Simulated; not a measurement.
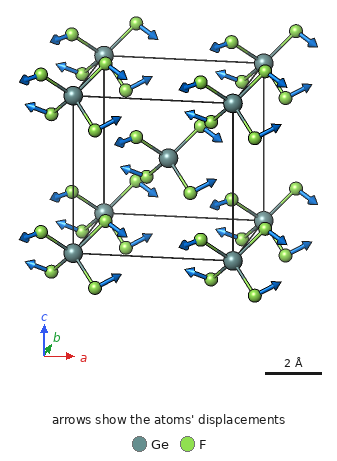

One vibrational mode of crystalline GeF4 at the zone centre. Displacements are drawn as blue arrows; their common scale and sign are arbitrary. The picture is a ball-and-stick view of the conventional cell (2 times the calculation's cell), seen slightly off an axis. Lengths and directions refer to the drawn axes.

Theory: DFT PBE, scalar-relativistic, plane waves, PAW. Settings: plane-wave cutoff 420 eV; k-point mesh 6 × 6 × 6; occupations fixed; no spin polarisation.

Frequencies are those without the non-analytic (LO–TO) term.

**Give the symmetry, activity and frequency of this mode.**

This is the E mode (doubly degenerate; one member of the set is drawn) at 181 cm⁻¹, optical level 2 of 5, counted from below, Raman-active by symmetry. The Ge atoms stay at rest; atoms of one kind move against one another, with no net shift of their sublattice; the F–Ge bond lengths don't change to first order, so for these it is a bending, tilting or sliding motion.

Timing: the PBE phonon run behind this took 4.5 min on one thread of Arm Neoverse V2, with a peak memory of 0.93 GiB. The command was `dft run input.yaml --threads 1 --pin off --max-ram 2560MiB --backend cpu --events-out ev --progress --plain --runs-dir out`. The host was shared with other jobs. The program was a development build.
